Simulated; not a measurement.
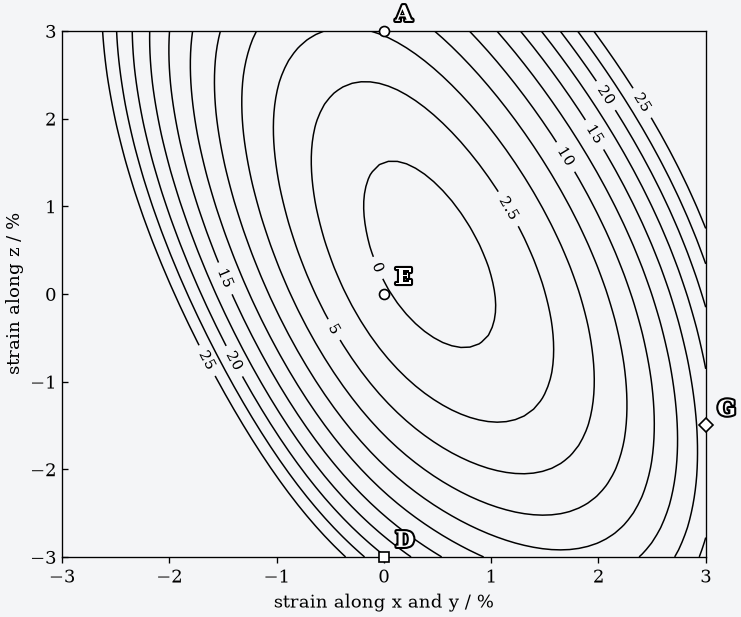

AlRu (Pm-3m, No. 221; 2 atoms in the cell). The cell is strained homogeneously, by one strain along x and y and another along z, with fractional coordinates fixed (x, y and z along the cube axes). The first coordinate is: strain along x and y; the second: strain along z. The grid has 5 × 5 points. Points are written as (first, second). Energies are in meV/atom, from the lowest grid point. The reference cell is the one listed in the database, not relaxed at this level. Method: DFT PBE, scalar-relativistic, plane waves, PAW. Settings: cutoff 420 eV, k-mesh 16×16×16, gaussian smearing 0.15 eV, no spin polarisation.

In the figure: contour lines labelled in meV/atom (none above 25), lettered points. Between grid points the surface is interpolated.

Question: Is G the lowest point of the computed grid?

Answer: No. G lies 16.3 meV/atom above the lowest grid point, which is at (0.0 %, 1.5 %).

Question: Rank the lettered points by energy, lowest first.

Answer: E (0.30 meV/atom), A (5.3 meV/atom), G (16.3 meV/atom), D (20.2 meV/atom).
